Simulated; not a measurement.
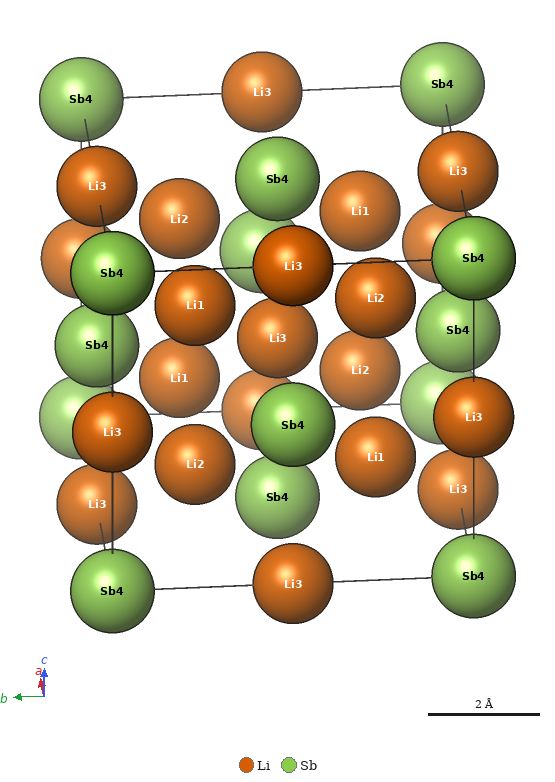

**Figure 1.** The structure (spheres-only view of the cell 4 times as large as that of the calculation, set on its symmetry axes, seen at an oblique angle; atoms are numbered from 1 in the order of the input).

**Band-structure calculation of Li₃Sb**

- system: Li₃Sb (Fm-3m, 4 atoms in the cell)
- method: DFT PBE, scalar-relativistic, plane waves, PAW, no spin polarisation

The structure derives from an entry of the Crystallography Open Database. Figures and captions count atoms from 1; the log counts them from 0 in places.

### The program's output
```
scf.n_extra_bands = 10 over 12 filled bands (N_el = 24.0): the run solves 22 bands
Engine: dft, aarch64-unknown-linux-gnu
Pseudopotentials: kind: paw
Pseudopotential: Li, paw, valence charge 3, recommended cutoff 420 eV (normal), Li.paw
Pseudopotential: Sb, paw, valence charge 15, recommended cutoff 420 eV (normal), Sb.paw
Functional definition: PBE
  parameter kappa = 0.804
  parameter beta = 0.06672455060314922
  exchange = pbe_x(kappa = kappa, mu = beta*pi^2/3)
  correlation = pbe_c(beta = beta)
Crystal: 4 atoms, lattice volume = 70.254 Å³
Basis set: ecut = 420 eV, 1363 PW (Γ), exchange–correlation on 64×64×64 points (8 copies of the dense FFT grid, shifted against one another)
Bands: 22, of which v1, the nominal top of the filled ones, is band 12 counted from 1 (11 counted from 0)
Symmetry: 48 space group operations
Space group: Fm-3m (ITA 225), of the structure as read, at distance tolerance 4.1e-5 Å
k-points: 29 of 512
Non-local potential: Li, projectors of the file, l = 0: 3, l = 1: 2, l = 2: 1
Non-local potential: Sb, projectors of the file, l = 0: 2, l = 1: 2, l = 2: 2, l = 3: 2
PAW form: soft (Blöchl's): semilocal exchange-correlation on the pseudo side does not see the compensation charge
PAW one-centre angular grid: Li, 110 points (default); XC on 64 Gauss nodes
PAW one-centre angular grid: Sb, 590 points (default); XC on 64 Gauss nodes
Initial density: superposition of atomic densities (neutral atoms: chi_scale 0, normalization atom), corrected by the library's trained network
Initial wavefunctions: pseudopotential atomic-orbital guess
Functional: x = pbe(κ = 0.804, μ = 0.2195149727645171), c = pbe(β = 0.06672455060314922)
SCF iter   1: F=—  HF=-7101.126878 eV  |F-HF|=—  |Δ(HF+E_count)|=         —  Δρ=2.56e-3  dr2=1.05e-2  ethr=1.77e-3  ⟨swp⟩=6.1  Hψ=3023  notcnv=0  defer=3
preconditioner: auto → none  [insulator: Δε(μ)=0.659 eV  Ē_g=10.408 eV  σ=0.020 eV  W_gap=1.00  n_scr=14 (ndim 8)  ℏωp=12.5 eV  f_vac=0.000  D(μ)=0.00/eV (n_scr^D=0)  ε∞_Penn≈2.4]
SCF iter   2: F=—  HF=-7101.122272 eV  |F-HF|=—  |Δ(HF+E_count)|=   4.61e-3  Δρ=8.03e-4  dr2=6.65e-4  ethr=4.38e-5  ⟨swp⟩=2.2  Hψ=1118  notcnv=0  defer=108
SCF iter   3: F=—  HF=-7101.122256 eV  |F-HF|=—  |Δ(HF+E_count)|=   1.57e-5  Δρ=2.50e-4  dr2=3.87e-5  ethr=2.77e-6  ⟨swp⟩=2.0  Hψ=667  notcnv=0  defer=108
SCF iter   4: F=—  HF=-7101.122336 eV  |F-HF|=—  |Δ(HF+E_count)|=   7.93e-5  Δρ=3.09e-4  dr2=1.36e-4  ethr=1.61e-7  ⟨swp⟩=2.3  Hψ=804  notcnv=0  defer=108
SCF iter   5: F=—  HF=-7101.122275 eV  |F-HF|=—  |Δ(HF+E_count)|=   6.05e-5  Δρ=7.93e-5  dr2=1.02e-5  ethr=1.61e-7  ⟨swp⟩=2.0  Hψ=791  notcnv=0  defer=108
SCF iter   6: F=—  HF=-7101.122271 eV  |F-HF|=—  |Δ(HF+E_count)|=   4.45e-6  Δρ=1.29e-5  dr2=2.71e-7  ethr=4.24e-8  ⟨swp⟩=2.3  Hψ=765  notcnv=0  defer=108
SCF iter   7: F=-7101.122271 eV  HF=-7101.122271 eV  |F-HF|=2.65e-9  |Δ(HF+E_count)|=   1.27e-7  Δρ=1.23e-6  dr2=2.50e-9  ethr=4.17e-10  ⟨swp⟩=9.0  Hψ=2808  notcnv=0
SCF 1 converged in 7 iterations: F = -7101.122271 eV  dr2 = 2.50e-9
  greatest PAW one-centre occupation: 1.000 electrons in one spin orbital (limit 2), on the Li atom at site 1 (counted from 0), in its partial waves of l = 0
```

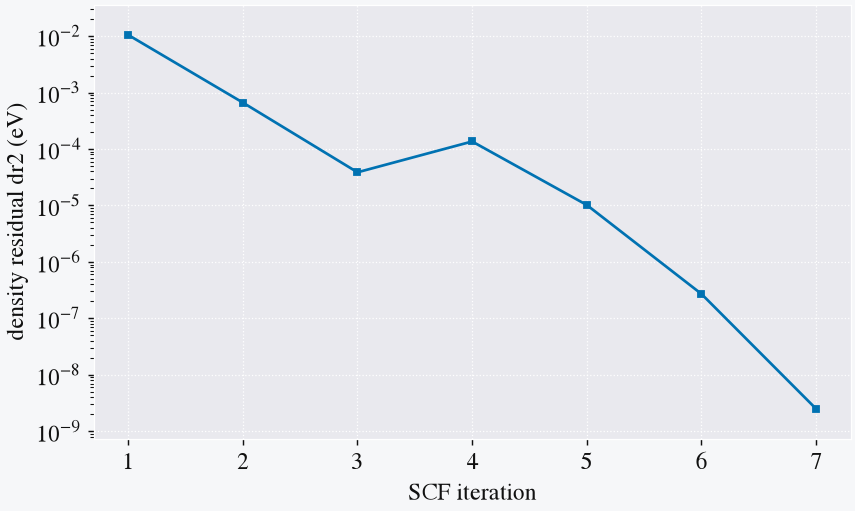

**Figure 2.** Convergence of the self-consistent field: density residual dr2 against the SCF iteration. The residual comes down, with one marked jump up, by a factor of about 4, at step 4.

```
NSCF: frozen V_eff on 86 k-points
NSCF: frozen V_eff on 72 k-points
SCF converged after 7 iterations
Free energy (F): -7101.122271 eV
Harris-Foulkes:  -7101.122271 eV  (|F-HF|=2.65e-9)
Internal energy: -7101.122271 eV  (E = F + TS)
E sigma→0 (E₀):  -7101.122271 eV
Fermi energy:    5.906435 eV
--- Per-component energies (eV) ---
  E_band       = -452.960624
  E_kinetic    = 274.196626
  E_local      = -2159.403519  (includes V_loc(G=0)·N_el)
  E_nonlocal   = 263.897490
  E_hartree    = 921.860389
  E_xc         = -171.391844
  E_vxc        = -138.912558  (∫ρ·V_xc dr)
  E_paw        = -4640.512393  (= ΣΔE_a)
  E_vpaw       = -536.462002  (= ΣTr[D̂ρ^β])
  E_aug_tail   = 0.000031  (compensation charges beyond the density's cutoff)
  E_ewald      = -1589.769050
  E_smearing   = -0.000000  (= −TS)
  E_closure    = 0.000000  (closes the sum)
  Σ components = -7101.122271   (vs F -7101.122271, Δ=0.00e0)
--- Forces (eV/Å), atoms counted from 1 ---
  atom   1  Li    -0.00000000    -0.00000000    -0.00000000
  atom   2  Li    -0.00000000     0.00000000     0.00000000
  atom   3  Li     0.00000000    -0.00000000    -0.00000000
  atom   4  Sb    -0.00000000     0.00000000     0.00000000
  max |Σ_I F_I| component: 6.94e-17 eV/Å
--- Stress (GPa, compression-positive) ---
       -0.000561       0.000000       0.000000
       -0.000000      -0.000561       0.000000
       -0.000000       0.000000      -0.000561
  P = ⅓ Tr σ = -0.0006 GPa (-0.006 kbar)
--- Band table (eV; the first three rows and the last of 29) ---
  k-point 0: bands = ["-41.3687", "-40.4969", "-40.4882", "-22.3284", "-22.3284", "-22.3284", "-22.3168", "-22.3168", "-3.7491", "5.5483", "5.5483", "5.5483", "7.8369", "8.5350", "8.5350", "8.5350", "10.5468", "10.5468", "10.5468", "12.7630", "12.7630", "14.5111"]
  k-point 1: bands = ["-41.3686", "-40.4965", "-40.4885", "-22.3282", "-22.3282", "-22.3282", "-22.3168", "-22.3168", "-3.6684", "4.5539", "5.4072", "5.4072", "8.0531", "8.7774", "8.7774", "9.3878", "10.0505", "10.0505", "10.8396", "13.7851", "13.7851", "14.6719"]
  k-point 2: bands = ["-41.3685", "-40.4956", "-40.4895", "-22.3278", "-22.3278", "-22.3277", "-22.3168", "-22.3168", "-3.4520", "3.1536", "5.1518", "5.1518", "7.9897", "8.5283", "8.5283", "10.4593", "10.4593", "10.6305", "12.0009", "15.2824", "15.7554", "15.7554"]
  k-point 28: bands = ["-41.3682", "-40.4926", "-40.4926", "-22.3269", "-22.3269", "-22.3257", "-22.3172", "-22.3162", "-2.7949", "2.7059", "2.7059", "3.0582", "8.4223", "8.9403", "10.5857", "10.5857", "13.3054", "13.3054", "14.6484", "15.2451", "15.7518", "17.5768"]
--- Löwdin populations: 4 sites ---
  site symbol       q [e]
     0     Li      2.4449
     1     Li      2.4449
     2     Li      2.4254
     3     Sb     16.4025
  spilling = 0.011763 (of n_electrons = 24.000000)
--- Bader charges: 4 sites ---
  site symbol  charge [e]  shift [e]
     0     Li      0.8311     0.0005
     1     Li      0.8312     0.0005
     2     Li      0.8509     0.0001
     3     Sb     -2.5132     0.0011
  estimated error of the sums over rays = 7.4e-5 e
```

### File populations.tsv
```
# site	symbol	l	j	q
# orbitals = lowdin
# n_electrons = 24.000000
# spilling = 0.011763
0	Li	0_1S	-	1.966792
0	Li	0_2S	-	0.478068
1	Li	0_1S	-	1.966792
1	Li	0_2S	-	0.478068
2	Li	0_1S	-	1.964442
2	Li	0_2S	-	0.461003
3	Sb	0_5S	-	1.648879
3	Sb	1_5P	-	4.756412
3	Sb	2_4D	-	9.997236
```

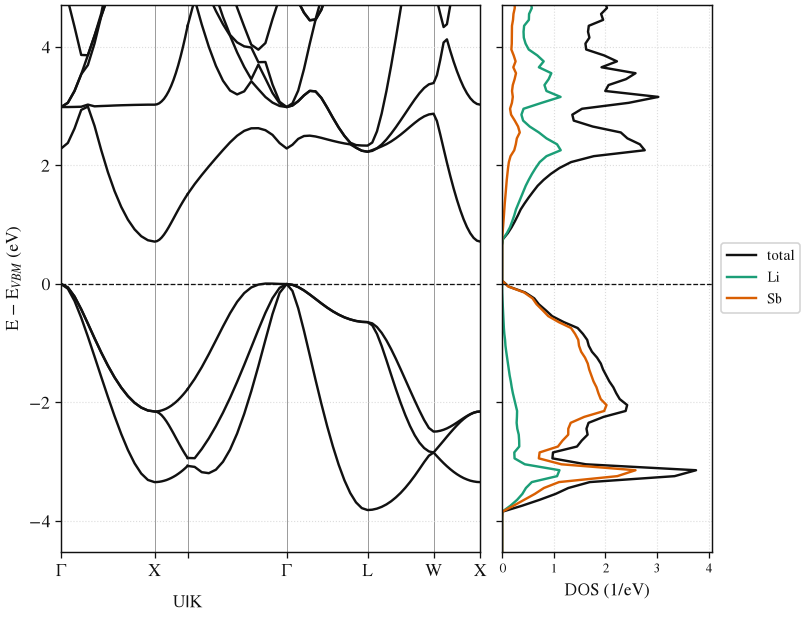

**Figure 3.** Band structure along Γ–X–U|K–Γ–L–W–X and density of states (projected on Löwdin-orthogonalised atomic shells), with energies from the valence-band top. There is a gap of 0.71 eV on this path, indirect, from between K and Γ to X.

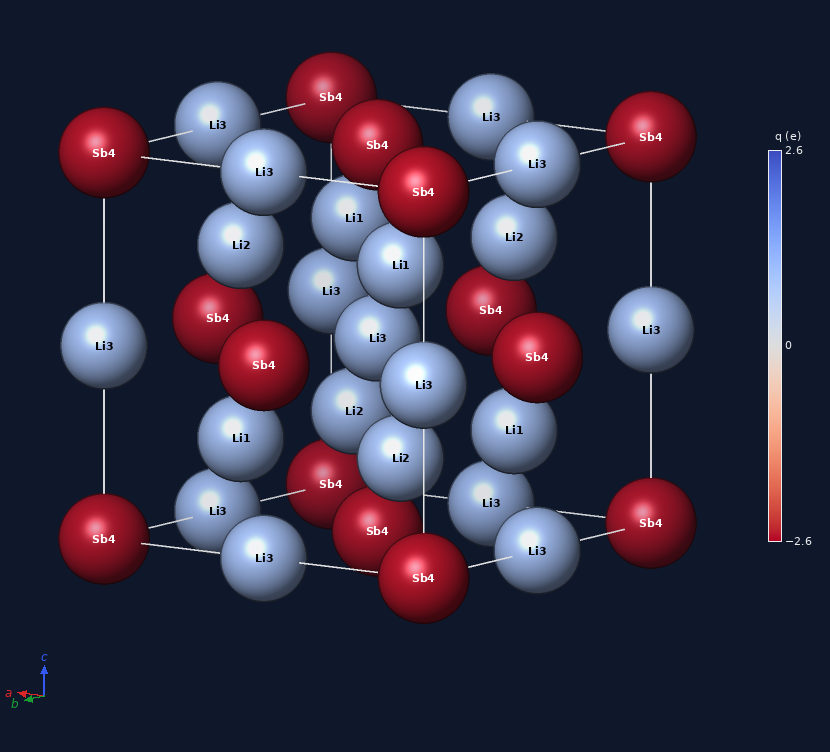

**Figure 4.** Bader charges, as the colour of each atom (spheres-only view of the cell 4 times as large as that of the calculation, set on its symmetry axes, seen at an oblique angle; atoms are numbered from 1 in the order of the input). By element: Li +0.83 to +0.85 and Sb −2.51 e.

The run was set up as follows.

### Input
```yaml
crystal:
  lattice:
    - [0.0, 3.2750242837, 3.2750242837]
    - [3.2750242837, 0.0, 3.2750242837]
    - [3.2750242837, 3.2750242837, 0.0]
  atoms:
    - { symbol: Li, position: [0.25, 0.25, 0.25] }
    - { symbol: Li, position: [0.75, 0.75, 0.75] }
    - { symbol: Li, position: [0.5, 0.5, 0.5] }
    - { symbol: Sb, position: [0.0, 0.0, 0.0] }
basis:
  ecutwfc: 420
kpoints:
  mp_grid: { grid: [8, 8, 8] }
  band_path:
    path:
      - [[0.0, 0.0, 0.0], [0.5, 0.0, 0.5], [0.625, 0.25, 0.625]]
      - [[0.375, 0.375, 0.75], [0.0, 0.0, 0.0], [0.5, 0.5, 0.5], [0.5, 0.25, 0.75], [0.5, 0.0, 0.5]]
    npoints: 14
hamiltonian:
  xc: pbe
scf:
  occupations: { method: gaussian, width: 0.02 }
  n_extra_bands: 10
output:
  forces: true
  stress: true
  eigenvalues: true
  populations: true
  dos: { projected: true, de: 0.02, nscf_kmesh: { grid: [12, 12, 12] } }
  bader: true
```

Run as:
```bash
dft run input.yaml --threads 1 --pin off --max-ram 2560MiB --backend cpu --events-out ev --progress --plain --runs-dir out
```

### Summary

```csv
quantity,value
outcome,converged
space group (tolerance 0.01 Å),Fm-3m (225)
electrons treated,24
free energy,−7101.1223 eV
Fermi energy,5.906 eV
gap on the k-point mesh,0.72 eV
gap on the band path,0.71 eV
pressure,0.00 GPa
largest force (length of the vector),under 0.001 eV/Å
hardware,"1 thread of Arm Neoverse V1, 24 GiB of memory available, shared host"
wall time,30 s
peak memory,0.34 GiB
```

### Remarks

Spin-orbit coupling is left out, which matters for Sb.
